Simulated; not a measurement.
```
Si
1.0
     0.00000   -2.66639   -2.66639
     0.00000    2.66639   -2.66639
     5.33278    0.00000    0.00000
Si
4
Direct
  0.50595 0.27191 0.87500
  0.99405 0.72809 0.37500
  0.00595 0.22809 0.12500
  0.49405 0.77191 0.62500
```

Space group P2₁2₁2₁; changed on purpose from its base cell (mode 4 frozen in at -0.088 Å, equal normal strain along x, y and z -0.0250); computed pressure about 8 GPa in this cell; PAW files of the earlier set (soft_1).

Theory: DFT PBE, scalar-relativistic, plane waves, PAW.

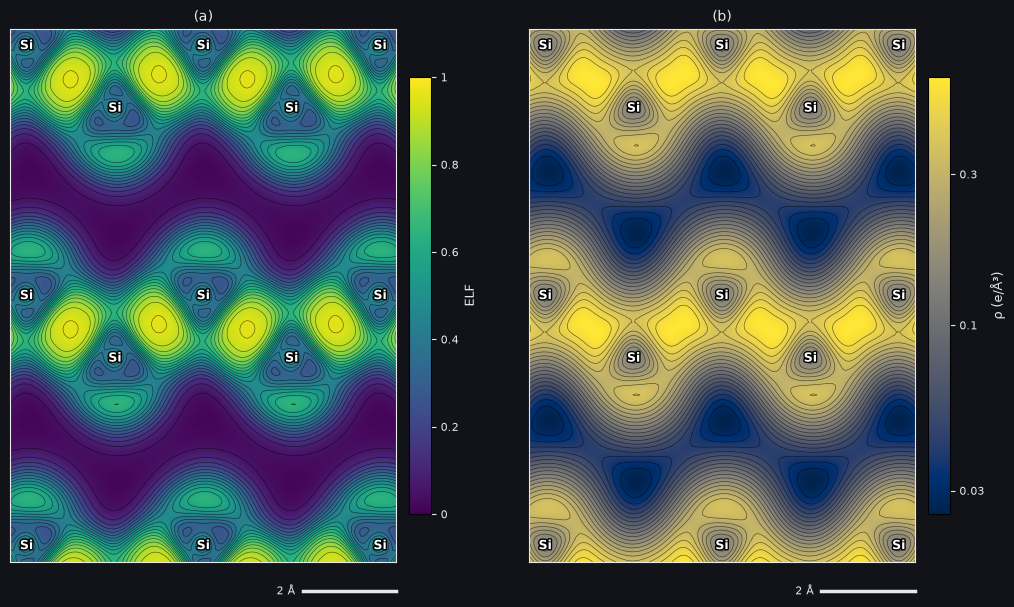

Si. (a) electron localisation function; (b) valence electron density on the (100) plane of the conventional cell.

The density is the valence pseudo-density of a PAW calculation; it isn't the true density close to the nuclei.

### Read the bonding off the picture.

- The plane passes through Si nuclei.
- Si–Si (2.31 Å): the density is about 0.6 e/Å³ at the midpoint; the ELF peaks at about 0.95 between the atoms; localised, covalent bonding.
- Between the atoms the lowest density in this plane is 0.03 e/Å³.

Timing: the PBE single point behind this (4 atoms in its input) took 23 s on one thread of Arm Neoverse N1, with a peak memory of 0.37 GiB. Command: `dft run input.yaml --threads 1 --pin off --max-ram 2048MiB --backend cpu --events-out ev --progress --plain --runs-dir out`. The host was shared, and the program was a development build.
